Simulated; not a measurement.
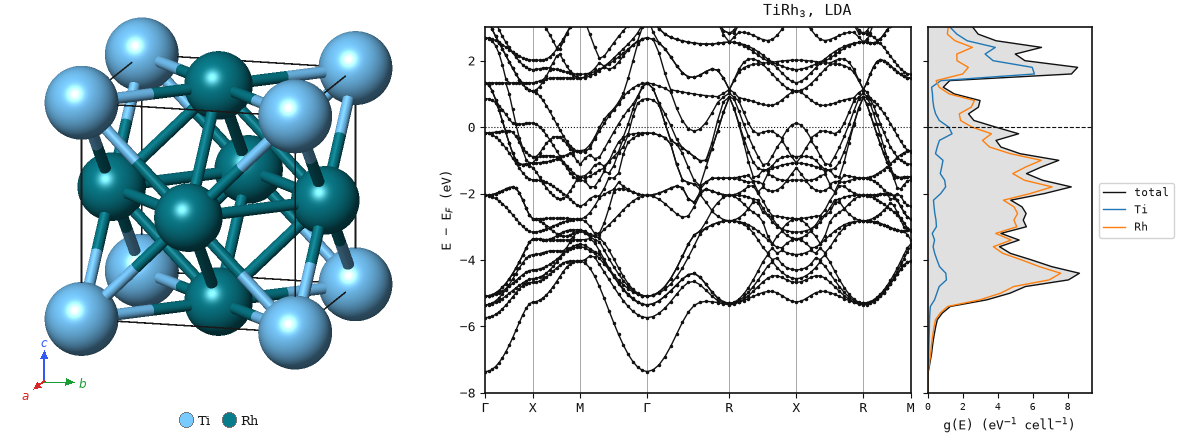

Write a caption that states what the plot shows.

Band structure and density of states of TiRh$_{3}$, space group Pm-3m, 4 atoms in the cell, beside the structure. Method: DFT, LDA, all-electron LAPW, scalar-relativistic, no spin polarisation, 10×10×10 k mesh. Energies are counted from the Fermi level. The path runs straight from each named point to the next. The partial curves are projected on atomic shells.

A metal: 5 bands cross the Fermi level along this path. Bands cross the Fermi level on every line of the path. At Γ the nearest levels lie 0.17 eV below and 0.86 eV above the Fermi level. The density of states at the Fermi level isn't well fixed here: it changes fast, and within 0.3 eV it runs from 2.5 to 5.2 per eV and cell.

The cell is at −10 GPa in this functional.

Timing: the run behind this (4 atoms in its input) took 2.4 min on one thread of Arm Neoverse V1, with a peak memory of 0.7 GiB. The host was shared, and the program was a development build.
